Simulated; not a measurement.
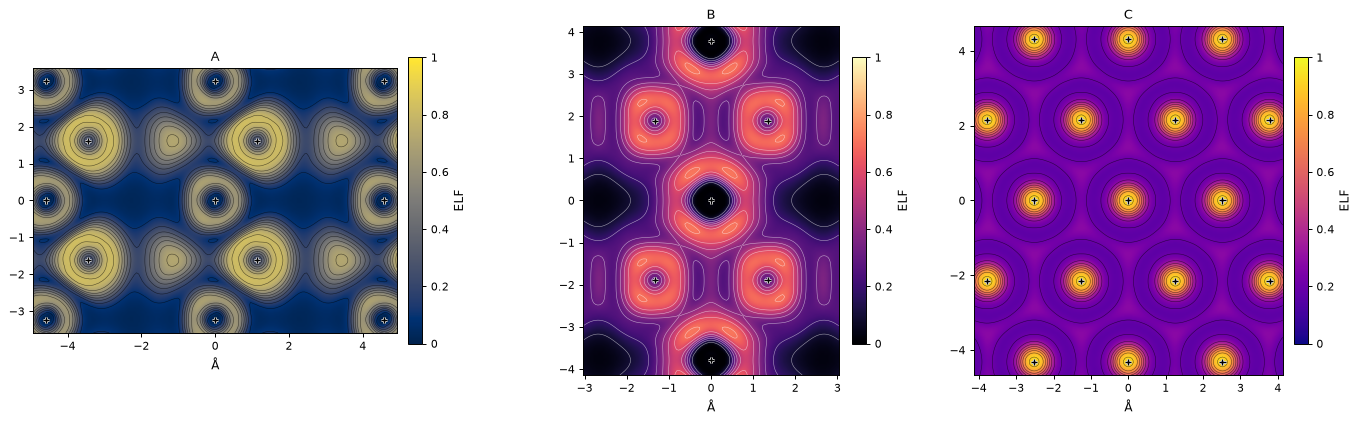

The electron localisation function of 3 systems, each on a plane through atoms (crosses mark nuclei in the plane).

Method: DFT PBEsol, scalar-relativistic, plane waves, PAW.

System 1: Cu, the (011̄) plane of the conventional cell. Space group I4/mmm; changed on purpose from its base cell (strain -0.015 along x and y, -0.030 along z, atoms carried along); computed pressure about 3 GPa in this cell; computed without spin polarisation.

System 2: PIr2, the (011) plane of the conventional cell. Space group Fm-3m; changed on purpose from its base cell (volume × 0.91); computed pressure about 36 GPa in this cell; computed without spin polarisation.

System 3: TiO, the (011) plane of the conventional cell. Space group F-43m; started from the zinc blende prototype, which need not be the ambient phase; the program warned that a starting moment wasn't kept; spin-polarised, but the moments vanished.

### Which map belongs to which system?

Panel A is system 3, TiO: the plane holds Ti and O. Ti–O (1.98 Å): the ELF peaks at about 0.80 in the valence shell of O, 0.6 Å from its nucleus, and is about 0.20 at the midpoint: no localised pair shows between them. Panel B is system 2, PIr2: the plane holds P and Ir. P–Ir (2.32 Å): the ELF peaks at about 0.70 in the valence shell of P, 0.8 Å from its nucleus, and is about 0.45 at the midpoint. Panel C is system 1, Cu: the plane holds Cu. Cu–Cu (2.50 Å): the ELF is about 0.20 at the midpoint; no localised pair shows between them.

Wall times: PBEsol single point (2 runs), 6.5 to 8.6 s each on one thread of Arm Neoverse V2; PBEsol cell relaxation (2 atoms), 57 s on one thread of Intel Xeon Platinum 8259CL (Skylake/Cascade Lake). Launch command: `dft run input.yaml --threads 1 --pin off --max-ram 2560MiB --backend cpu --events-out ev --progress --plain --runs-dir out`. Each time covers all that its run computed. The hosts were shared, so the times are rough. The program was a development build.
